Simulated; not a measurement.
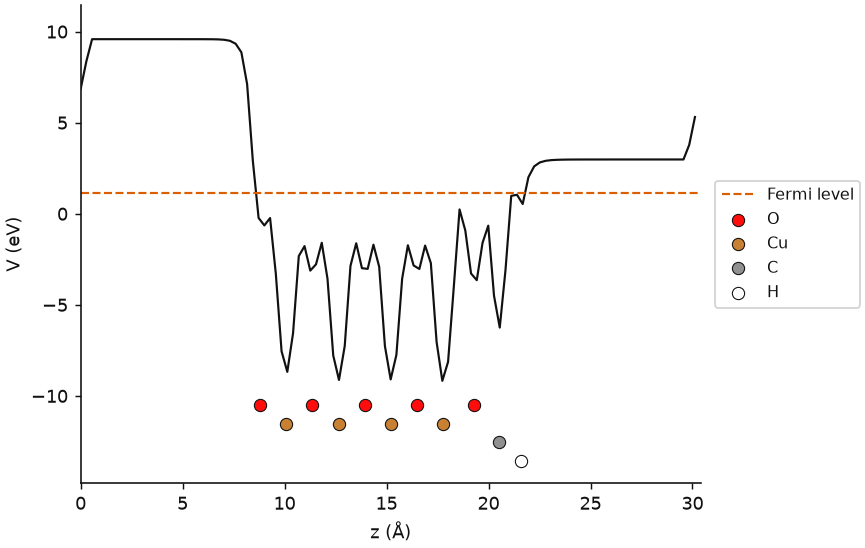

Plane-averaged electrostatic potential energy of an electron across the slab; circles at the bottom mark the heights of the atoms (positions after relaxation).

This input was run:

```
crystal:
  lattice:
    - [2.9487032672, 0.0, 0.0]
    - [-0.0081921896, 2.9486918873, 0.0]
    - [0.0, 0.0, 30.4025242201]
  atoms:
    - { symbol: O, position: [0.5, 0.5, 0.2795820485] }
    - { symbol: Cu, position: [0.5, 0.0, 0.3219408841] }
    - { symbol: O, position: [0.5, 0.5, 0.3642997198] }
    - { symbol: Cu, position: [0.0, 0.5, 0.4066585554] }
    - { symbol: O, position: [0.5, 0.5, 0.4489439643] }
    - { symbol: Cu, position: [0.5, 0.0, 0.4911192876] }
    - { symbol: O, position: [0.5, 0.5, 0.5334068691] }
    - { symbol: Cu, position: [0.0, 0.5, 0.5757637506] }
    - { symbol: O, position: [0.5, 0.5, 0.6122598031] }
    - { symbol: C, position: [0.5, 0.5, 0.6589664512] }
    - { symbol: H, position: [0.5, 0.5, 0.6951476575] }
basis:
  ecutwfc: 420
kpoints:
  mp_grid: { grid: [10, 10, 1] }
hamiltonian:
  xc: pbe
scf:
  occupations: { method: gaussian, width: 0.1 }
output:
  forces: true
  eigenvalues: true
  write_density: true
  write_potential: true
  elf: true
  volumetric_format: npy
relax:
  adjacent_minimum: "off"
  f_tol: 0.03
  max_steps: 70
  constraints: [{ sites: [0, 1, 2, 3] }]
efield:
  axis: 3
  dipole_correction: true
  ramp_width: 0.04
```

Run as:
```bash
dft run input.yaml --threads 2 --pin off --max-ram 5120MiB --backend cpu --events-out ev --progress --plain --runs-dir out
```

Q: Read off the work function of each face.

A: The work function is 1.86 eV at the right face and 8.46 eV at the left.

Q: How thick are slab and vacuum?

A: The outermost atoms are 12.8 Å apart, which leaves 17.6 Å of vacuum in a cell 30.4 Å high.

The electron count is odd and the run has no spin polarisation, so a magnetic state may lie lower.

Timing: the PBE relaxation behind this (11 atoms in its input) needed 7.7 min on 2 threads of Intel Xeon at 2.6 GHz (Ice Lake), with a peak memory of 1.1 GiB. The host was shared, so the time is rough. The program was a development build.
